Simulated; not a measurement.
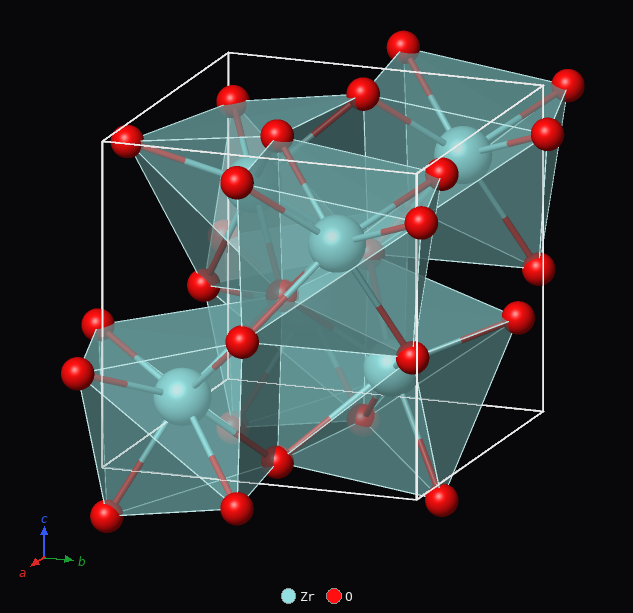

Shown here is a polyhedral view of the crystal, taken slightly off an axis. Atoms at the boundary of the conventional unit cell (the box) are drawn once for each face, edge or corner they touch. A few atoms beyond the faces are included. Cell: a = 5.287 Å, b = 5.073 Å, c = 5.098 Å, α = 90.00°, β = 90.00°, γ = 90.00°.

Characterise what is shown.

It has the composition ZrO$_{2}$. The lattice is primitive orthorhombic and the space group Pca2_1 (No. 29). Atoms per cell: 12 (4 Zr, 8 O). Zr is linked to seven O at about 2.0 to 2.3 Å. O takes two kinds of site: 4a with three Zr at about 2.0 to 2.2 Å; 4a with four Zr in a distorted tetrahedral arrangement at about 2.1 to 2.3 Å. Not all metal-metal contacts are counted. The bonds build a three-dimensional framework.

The starting point was a structure as deposited in the Crystallography Open Database. Earlier steps of the study may have refined or changed the cell and positions. The program was used for an electronic-structure calculation on it.

Run time: the run behind this (12 atoms in its input) took 5.3 min of wall time on 4 threads of Arm Neoverse V1, with a peak memory of 3.6 GiB. The host was shared, so the time is rough. The program was a development build.
